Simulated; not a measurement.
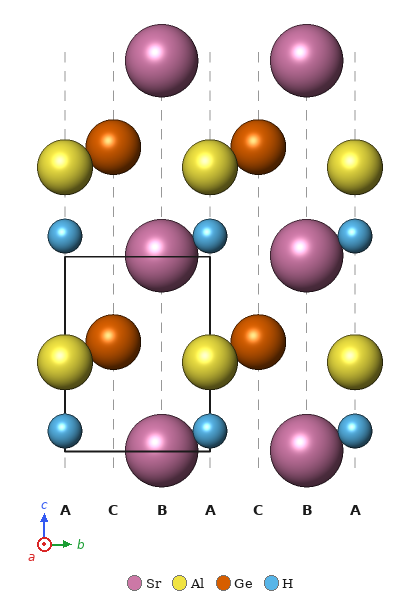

The picture looks along a close-packed row of the hexagonal mesh; c points upwards. The dashed lines mark the three columns A (0, 0), B (1/3, 2/3) and C (2/3, 1/3). The sequence starts with the first layer at or above the cell's origin.

SrAlGeH (space group P3m1, No. 156). Coordinates: the input geometry of an electronic-structure calculation (not necessarily at equilibrium).

Question: Read off the stacking sequence over one period.

Answer: Sr(B) – H(A) – Al(A) – Ge(C) (four layers in 4.97 Å).

Cost: the run behind this (4 atoms in its input) took 69 s (wall time) on one thread (processor not recorded). The program was a development build.
